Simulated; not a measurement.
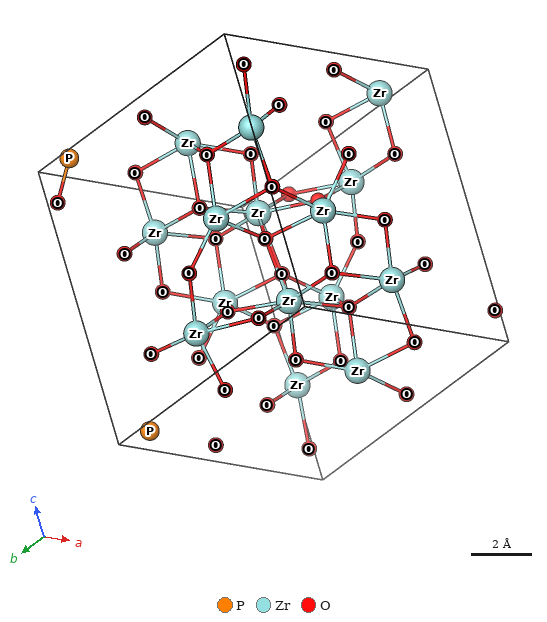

*The structure as given in the input (ball-and-stick view of the cell of the calculation, seen at an oblique angle).*

## Single-point calculation, with input and output: Zr$_{15}$PO$_{32}$ (part 1 of 3)

- system: Zr$_{15}$PO$_{32}$ (defect cell, 48 atoms in the cell)
- method: DFT PBE, scalar-relativistic, plane waves, PAW, spin-polarised

The structure derives from an entry of the Crystallography Open Database.

**Log**
```
Engine: dft, x86_64-unknown-linux-gnu
Pseudopotentials: kind: paw
Pseudopotential: P, paw, valence charge 5, recommended cutoff 420 eV (normal), P.paw
Pseudopotential: Zr, paw, valence charge 12, recommended cutoff 420 eV (normal), Zr.paw
Pseudopotential: O, paw, valence charge 6, recommended cutoff 420 eV (normal), O.paw
Functional definition: PBE
  parameter kappa = 0.804
  parameter beta = 0.06672455060314922
  exchange = pbe_x(kappa = kappa, mu = beta*pi^2/3)
  correlation = pbe_c(beta = beta)
Crystal: 48 atoms, lattice volume = 563.039 Å³
Basis set: ecut = 420 eV, 11017 PW (Γ), exchange–correlation on 120×120×128 points (8 copies of the dense FFT grid, shifted against one another)
Bands: 237, of which v1, the nominal top of the filled ones, is band 189 counted from 1 (188 counted from 0)
Symmetry: 1 space group operations
Space group: P1 (ITA 1), of the structure as read, at distance tolerance 8.3e-5 Å
Magnetic group: BNS 1.1 (UNI 1), of the structure as read, at distance tolerance 8.3e-5 Å
k-points: 8
Non-local potential: P, projectors of the file, l = 0: 2, l = 1: 2, l = 2: 2
Non-local potential: Zr, projectors of the file, l = 0: 3, l = 1: 2, l = 2: 2, l = 3: 2
Non-local potential: O, projectors of the file, l = 0: 2, l = 1: 2, l = 2: 1
PAW form: soft (Blöchl's): semilocal exchange-correlation on the pseudo side does not see the compensation charge
PAW one-centre angular grid: P, 110 points (default); XC on 64 Gauss nodes
PAW one-centre angular grid: Zr, 590 points (default); XC on 64 Gauss nodes
PAW one-centre angular grid: O, 110 points (default); XC on 64 Gauss nodes
Initial density: superposition of atomic densities (chi_scale 0.1, normalization cell, long waves kept (reshape's long-wave potential 0.25 eV rms))
Starting moments: Σ|m| = 0.92 μB on 7 of 48 sites
Initial wavefunctions: pseudopotential atomic-orbital guess
Functional: x = pbe(κ = 0.804, μ = 0.2195149727645171), c = pbe(β = 0.06672455060314922)
SCF iter   1: F=—  HF=-81748.955838 eV  |F-HF|=—  |Δ(HF+E_count)|=         —  Δρ=3.66e-2 (↑3.66e-2 ↓3.42e-2)  dr2=6.45e1  dr2_m=9.00e-2  M=0.019 μB ∫|m|=0.147 μB  β_m=0.30  ethr=3.10e-3  ⟨swp⟩=5.8  Hψ=14117  notcnv=0  defer=170
Mixer restart at iter 1: flushing history
preconditioner: auto → Kerker (q_TF=auto, 2.552 Å⁻¹)  [metal: Δε(μ)=0.039 eV  Ē_g=11.241 eV  σ=0.050 eV  W_gap=0.41  n_scr=160 (ndim 8)  ℏωp=25.1 eV  f_vac=0.000  D(μ)=10.37/eV (n_scr^D=54)]
spin=Collinear: Kerker preconditioning applied to the charge; magnetization (m = ρ↑ − ρ↓) channel mixes plain (no charge-response kernel on spin).
SCF iter   2: F=—  HF=-81744.174001 eV  |F-HF|=—  |Δ(HF+E_count)|=    4.78e0  Δρ=2.42e-2 (↑2.42e-2 ↓2.35e-2)  dr2=3.32e1  dr2_m=4.90e-2  M=0.040 μB ∫|m|=0.127 μB  β_m=0.57  ethr=3.10e-3  ⟨swp⟩=2.1  Hψ=4831  notcnv=0  defer=630
SCF iter   3: F=—  HF=-81748.783035 eV  |F-HF|=—  |Δ(HF+E_count)|=    4.61e0  Δρ=1.13e-2 (↑1.13e-2 ↓9.78e-3)  dr2=3.93e0  dr2_m=1.77e-1  M=0.983 μB ∫|m|=0.988 μB  β_m=0.66  ethr=3.10e-3  ⟨swp⟩=2.2  Hψ=6578  notcnv=0  defer=634
SCF iter   4: F=—  HF=-81749.397717 eV  |F-HF|=—  |Δ(HF+E_count)|=   6.15e-1  Δρ=4.58e-3 (↑4.58e-3 ↓4.38e-3)  dr2=9.77e-1  dr2_m=8.61e-3  M=1.000 μB ∫|m|=1.034 μB  β_m=0.77  ethr=1.04e-3  ⟨swp⟩=2.4  Hψ=6303  notcnv=0  defer=648
SCF iter   5: F=—  HF=-81749.439961 eV  |F-HF|=—  |Δ(HF+E_count)|=   4.22e-2  Δρ=2.45e-3 (↑2.39e-3 ↓2.45e-3)  dr2=3.48e-1  dr2_m=7.02e-4  M=1.000 μB ∫|m|=1.046 μB  β_m=0.82  ethr=2.59e-4  ⟨swp⟩=2.8  Hψ=5100  notcnv=0  defer=648
SCF iter   6: F=—  HF=-81749.418557 eV  |F-HF|=—  |Δ(HF+E_count)|=   2.14e-2  Δρ=1.55e-3 (↑1.54e-3 ↓1.55e-3)  dr2=1.34e-1  dr2_m=8.88e-4  M=1.000 μB ∫|m|=1.046 μB  β_m=0.90  ethr=9.22e-5  ⟨swp⟩=2.0  Hψ=5737  notcnv=0  defer=659
preconditioner: auto → Resta (q_TF=auto, 2.552 Å⁻¹)  ε∞=4.1  [insulator: Δε(μ)=1.148 eV  Ē_g=16.617 eV  σ=0.050 eV  W_gap=1.00  n_scr=160 (ndim 8)  ℏωp=29.2 eV  f_vac=0.020  D(μ)=0.00/eV (n_scr^D=0)  ε∞_Penn≈4.1]
spin=Collinear: Resta preconditioning applied to the charge; magnetization (m = ρ↑ − ρ↓) channel mixes plain (no charge-response kernel on spin).
SCF iter   7: F=—  HF=-81749.418758 eV  |F-HF|=—  |Δ(HF+E_count)|=   2.01e-4  Δρ=8.08e-4 (↑8.08e-4 ↓8.03e-4)  dr2=1.43e-2  dr2_m=1.60e-4  M=1.000 μB ∫|m|=1.045 μB  β_m=0.92  ethr=3.56e-5  ⟨swp⟩=2.0  Hψ=6241  notcnv=0  defer=663
SCF iter   8: F=—  HF=-81749.419698 eV  |F-HF|=—  |Δ(HF+E_count)|=   9.40e-4  Δρ=6.78e-4 (↑6.76e-4 ↓6.78e-4)  dr2=8.80e-3  dr2_m=1.14e-5  M=1.000 μB ∫|m|=1.045 μB  β_m=0.74  ethr=3.79e-6  ⟨swp⟩=2.1  Hψ=6136  notcnv=0  defer=660
SCF iter   9: F=—  HF=-81749.419216 eV  |F-HF|=—  |Δ(HF+E_count)|=   4.82e-4  Δρ=1.20e-4 (↑1.20e-4 ↓1.15e-4)  dr2=3.01e-4  dr2_m=3.64e-6  M=1.000 μB ∫|m|=1.045 μB  β_m=0.86  ethr=2.34e-6  ⟨swp⟩=2.0  Hψ=5699  notcnv=0  defer=660
SCF iter  10: F=—  HF=-81749.419431 eV  |F-HF|=—  |Δ(HF+E_count)|=   2.15e-4  Δρ=7.79e-5 (↑7.79e-5 ↓7.77e-5)  dr2=1.08e-4  dr2_m=2.26e-7  M=1.000 μB ∫|m|=1.045 μB  β_m=0.76  ethr=7.99e-8  ⟨swp⟩=2.0  Hψ=5848  notcnv=0  defer=660
SCF iter  11: F=—  HF=-81749.419454 eV  |F-HF|=—  |Δ(HF+E_count)|=   2.33e-5  Δρ=2.19e-5 (↑2.19e-5 ↓2.10e-5)  dr2=9.79e-6  dr2_m=5.51e-8  M=1.000 μB ∫|m|=1.045 μB  β_m=0.78  ethr=2.86e-8  ⟨swp⟩=2.0  Hψ=5848  notcnv=0  defer=660
SCF iter  12: F=—  HF=-81749.419471 eV  |F-HF|=—  |Δ(HF+E_count)|=   1.65e-5  Δρ=1.27e-5 (↑1.27e-5 ↓1.26e-5)  dr2=3.15e-6  dr2_m=9.05e-9  M=1.000 μB ∫|m|=1.045 μB  β_m=0.71  ethr=2.60e-9  ⟨swp⟩=2.0  Hψ=5800  notcnv=0  defer=660
SCF iter  13: F=—  HF=-81749.419471 eV  |F-HF|=—  |Δ(HF+E_count)|=   2.09e-7  Δρ=4.15e-6 (↑4.15e-6 ↓3.84e-6)  dr2=3.48e-7  dr2_m=3.59e-9  M=1.000 μB ∫|m|=1.045 μB  β_m=0.76  ethr=8.35e-10  ⟨swp⟩=2.0  Hψ=5832  notcnv=0  defer=660
SCF iter  14: F=-81749.419471 eV  HF=-81749.419471 eV  |F-HF|=1.88e-8  |Δ(HF+E_count)|=   2.99e-7  Δρ=1.45e-6 (↑1.43e-6 ↓1.45e-6)  dr2=4.66e-8  dr2_m=4.44e-10  M=1.000 μB ∫|m|=1.045 μB  ethr=2.65e-11  ⟨swp⟩=13.3  Hψ=22554  notcnv=0
SCF 1 converged in 14 iterations: F = -81749.419471 eV  dr2 = 4.66e-8
  greatest PAW one-centre occupation: 0.995 electrons in one spin orbital (limit 2), on the Zr atom at site 11 (counted from 0), in its partial waves of l = 0
```

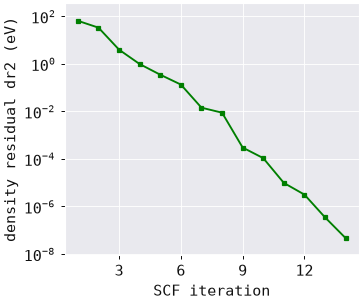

*Convergence of the self-consistent field: density residual dr2 against the SCF iteration.*

The residual falls at every step.

```
SCF converged after 14 iterations
Magnetization: 1.0000 μB (189.0000 up, 188.0000 down)
Absolute magnetization: 1.0516 μB (∫|ρ↑−ρ↓|, with the PAW one-centre terms)
Spin contamination: 0.0021 ħ² per cell (⟨S²⟩ above its minimum at these occupations)
Per-site moments (μB) at R_I (Å): [(0.12838744444580072, 0.6511871419884268), (0.00032439855349056853, 0.8386402113083197), (0.0002497327322481134, 0.8530690043458056), (8.112700147580969e-5, 0.8347650821872304), (0.005169354110381588, 0.8371009079189498), (0.001001580672744009, 0.8479589207352299), (0.0006951255963676977, 0.8310684244439325), (0.0012416867318482, 0.8540461723268432), (0.002710463569645568, 0.8638665444775194), (0.0005737491848631691, 0.8502812492898358), (-5.350576719423111e-7, 0.8488029194918777), (0.00022107482465762225, 0.8263506330045552), (0.0004141959287244848, 0.8439801211555505), (0.001280547024163687, 0.8493599227670445), (0.0013253422384225562, 0.8492297459717452), (0.000988456496266193, 0.8411532090274897), (0.04497055609692412, 0.8611572695282027), (0.0020727744028022506, 0.8706997909448821), (0.0008956734224316936, 0.890809392103985), (0.0001776632947623811, 0.897997148434925), (0.04178683892062505, 0.8553499929154803), (0.001177003462687594, 0.8786253826902487), (0.0021480788144498503, 0.887969593384692), (0.002004640876481265, 0.8890748931782163), (0.003225992023670415, 0.8841770916360855), (0.009257409099793425, 0.8571825432030304), (0.000694747771323071, 0.8914179849882248), (0.0026005060171031694, 0.8525789907811884), (0.027275245781752396, 0.860542424725646), (0.002356451636197249, 0.8802184924942685), (0.0020378222857906857, 0.8750164939489856), (0.006682130097538891, 0.8649978700003021), (0.0648787457879871, 0.6519402842113354), (0.0012597930362736034, 0.8386402113083197), (0.0024089954006350028, 0.8310684244439325), (0.0001644682744157174, 0.8347650821872304), (0.0007239196654363616, 0.8371009079189498), (0.0015422819192406564, 0.8463704353102768), (0.07257055173669061, 0.6511871419884268), (0.0007909989409829325, 0.8476216675743977), (0.005482490927379466, 0.8620466787947301), (0.008548609157154663, 0.8493599227670445), (0.00018355336846656868, 0.8492297459717452), (0.0010158641782725267, 0.8263506330045552), (0.000621888711073512, 0.8439801211555505), (0.05694639085540165, 0.663259578809791), (0.002392202350184599, 0.8596637910667795), (0.0007758733797975083, 0.8411532090274897)]
Free energy (F): -81749.419471 eV
Harris-Foulkes:  -81749.419471 eV  (|F-HF|=1.88e-8)
Internal energy: -81749.419471 eV  (E = F + TS)
E sigma→0 (E₀):  -81749.419471 eV
Fermi energy:    11.491970 eV
--- Per-component energies (eV) ---
  E_band       = -1448.541100
  E_kinetic    = 10747.112886
  E_local      = -20353.394805  (includes V_loc(G=0)·N_el)
  E_nonlocal   = 2700.200794
  E_hartree    = 6889.368808
  E_xc         = -4887.371092
  E_vxc        = -5989.533531  (∫ρ·V_xc dr)
  E_paw        = -49920.962467  (= ΣΔE_a)
  E_vpaw       = -2331.738325  (= ΣTr[D̂ρ^β])
  E_aug_tail   = 0.079763  (compensation charges beyond the density's cutoff)
  E_ewald      = -26924.453359
  E_smearing   = -0.000000  (= −TS)
  E_closure    = -0.000000  (closes the sum)
  Σ components = -81749.419471   (vs F -81749.419471, Δ=0.00e0)
--- Forces (eV/Å), atoms counted from 1 ---
  atom   1  P      0.00360606    -0.00043438     0.00247350
  atom   2  Zr    -0.00012143     0.00156820     0.00058135
  atom   3  Zr     0.00188490     0.00114241    -0.00071070
  atom   4  Zr     0.00106438    -0.00033577     0.00019523
  atom   5  Zr    -0.00197268     0.00079510     0.00123438
  atom   6  Zr    -0.00123301     0.00061909     0.00093153
  atom   7  Zr    -0.00246891     0.00020735     0.00069375
  atom   8  Zr    -0.00096766    -0.00200042    -0.00114072
  atom   9  Zr    -0.00162031     0.00145745     0.00260954
  atom  10  Zr    -0.00249323    -0.00245353    -0.00089139
  atom  11  Zr    -0.00014357    -0.00054409     0.00098039
  atom  12  Zr     0.00180038    -0.00085644     0.00058585
  atom  13  Zr     0.00217097     0.00054849     0.00268132
  atom  14  Zr     0.00040653    -0.00085624    -0.00053778
  atom  15  Zr     0.00033423     0.00109266    -0.00103225
  atom  16  Zr    -0.00052040     0.00016236     0.00138176
  atom  17  O      0.00036413     0.00164478    -0.00047445
  atom  18  O     -0.00015394     0.00128755    -0.00036604
  atom  19  O     -0.00155148    -0.00005547     0.00063187
  atom  20  O      0.00244786     0.00005553    -0.00092984
  atom  21  O      0.00039187     0.00231360     0.00028407
  atom  22  O     -0.00033978     0.00062461    -0.00040050
  atom  23  O     -0.00114657     0.00075220     0.00167373
  atom  24  O      0.00067490    -0.00105003    -0.00155376
  atom  25  O     -0.00001837     0.00011280    -0.00062503
  atom  26  O     -0.00134742    -0.00004528    -0.00124921
  atom  27  O      0.00080097     0.00039687    -0.00017235
  atom  28  O     -0.00094043    -0.00011876     0.00035710
  atom  29  O     -0.00047291     0.00340595    -0.00089741
  atom  30  O      0.00072217    -0.00111326    -0.00033066
  atom  31  O     -0.00048340     0.00048718     0.00063143
  atom  32  O      0.00038799    -0.00321868    -0.00134973
  atom  33  O      0.00061308    -0.00034621    -0.00063001
  atom  34  O      0.00135794    -0.00318977    -0.00089163
  atom  35  O     -0.00060391    -0.00104169    -0.00029791
  atom  36  O      0.00103112    -0.00074165     0.00039925
  atom  37  O      0.00100553     0.00099934    -0.00043985
  atom  38  O     -0.00074148    -0.00056239    -0.00053865
  atom  39  O     -0.00294656    -0.00376055     0.00175924
  atom  40  O      0.00144910     0.00006773     0.00015921
  atom  41  O      0.00106117    -0.00147855    -0.00165886
  atom  42  O     -0.00094486     0.00186086    -0.00052115
  atom  43  O     -0.00118740     0.00147050    -0.00076228
  atom  44  O     -0.00026508     0.00155997     0.00038775
  atom  45  O      0.00059261     0.00043434    -0.00082097
  atom  46  O     -0.00034462    -0.00076351    -0.00236915
  atom  47  O      0.00088024     0.00066819     0.00007926
  atom  48  O     -0.00001494    -0.00073871     0.00091467
  max |Σ_I F_I| component: 3.39e-5 eV/Å
--- Band table (eV; the first three rows and the last of 16) ---
  k-point 0 ↑: bands = ["-37.5867", "-37.5404", "-37.4393", "-37.4005", "-37.3739", "-37.3355", "-37.3169", "-37.2911", "-37.2504", "-37.2444", "-37.2194", "-37.2080", "-37.1843", "-37.1457", "-37.1049", "-16.0780", "-16.0358", "-16.0081", "-15.9560", "-15.9224", "-15.9005", "-15.8711", "-15.8497", "-15.8111", "-15.8082", "-15.7570", "-15.7514", "-15.7208", "-15.7136", "-15.6730", "-15.6574", "-15.6469", "-15.6320", "-15.6082", "-15.5915", "-15.5757", "-15.5721", "-15.5131", "-15.4848", "-15.4659",
      "-15.4441", "-15.4198", "-15.3978", "-15.3819", "-15.3611", "-15.3503", "-15.3332", "-15.3148", "-15.3054", "-15.2789", "-15.2737", "-15.2662", "-15.2536", "-15.2254", "-15.2041", "-15.2019", "-15.1860", "-15.1688", "-15.1284", "-15.0863", "-10.1888", "-8.2865", "-8.1311", "-7.3206", "-6.6689", "-6.5956", "-6.5447", "-6.5239", "-6.4439", "-6.4191", "-6.3993", "-6.3287", "-6.3164", "-6.2193", "-6.1718", "-6.0427", "-5.9543", "-5.8779", "-5.8215", "-5.7655",
      "-5.7388", "-5.6932", "-5.6580", "-5.6503", "-5.5953", "-5.5755", "-5.5171", "-5.4931", "-5.4402", "-5.4297", "-5.2437", "-5.1719", "1.4566", "3.9079", "4.2070", "4.3907", "5.2199", "5.3947", "5.6046", "5.6346", "5.7389", "5.7818", "5.8417", "5.8597", "5.8998", "5.9923", "6.0366", "6.0872", "6.1084", "6.1259", "6.1585", "6.1731", "6.2166", "6.2958", "6.3269", "6.4158", "6.4432", "6.4747", "6.5192", "6.6059",
      "6.6263", "6.6774", "6.7566", "6.7774", "6.8721", "6.9273", "7.0639", "7.1158", "7.1591", "7.2188", "7.2769", "7.3412", "7.3798", "7.4286", "7.4596", "7.5117", "7.5473", "7.6019", "7.6248", "7.7222", "7.7601", "7.8210", "7.9253", "7.9614", "7.9739", "7.9926", "8.1124", "8.1389", "8.1488", "8.1848", "8.2452", "8.3330", "8.3495", "8.3604", "8.4678", "8.4859", "8.4977", "8.5417", "8.5836", "8.6738",
      "8.6848", "8.7202", "8.7945", "8.8222", "8.8391", "8.8976", "8.9201", "9.0007", "9.0235", "9.0488", "9.1142", "9.1411", "9.1923", "9.2580", "9.2847", "9.3217", "9.3853", "9.4466", "9.4646", "9.4788", "9.5813", "9.6299", "9.6523", "9.7291", "9.7561", "9.8935", "10.0064", "10.1097", "10.9712", "14.0814", "14.1427", "14.2494", "14.2797", "14.4866", "14.5393", "14.5997", "14.6281", "14.7131", "14.7573", "14.8404",
      "14.9130", "14.9832", "15.0465", "15.0706", "15.1863", "15.2363", "15.2757", "15.3201", "15.3494", "15.5608", "15.5783", "15.6209", "15.6782", "15.7594", "15.8099", "15.8383", "15.8536", "15.8872", "15.9975", "16.0176", "16.0329", "16.0757", "16.2206", "16.2503", "16.3632", "16.4747", "16.5778", "16.6310", "16.6917", "16.7793", "16.8826", "16.9922", "17.0389", "17.1228", "17.1356", "17.2039", "17.2931"]
```

The run behind this (48 atoms in its input) took 2.6 min (wall time) on 4 threads of Intel Xeon Platinum 8488C (Sapphire Rapids), with a peak memory of 3.7 GiB. Command: `dft run input.yaml --threads 4 --pin off --max-ram 10240MiB --backend cpu --events-out ev --progress --plain --runs-dir out`. The host was shared, and the program was a development build.
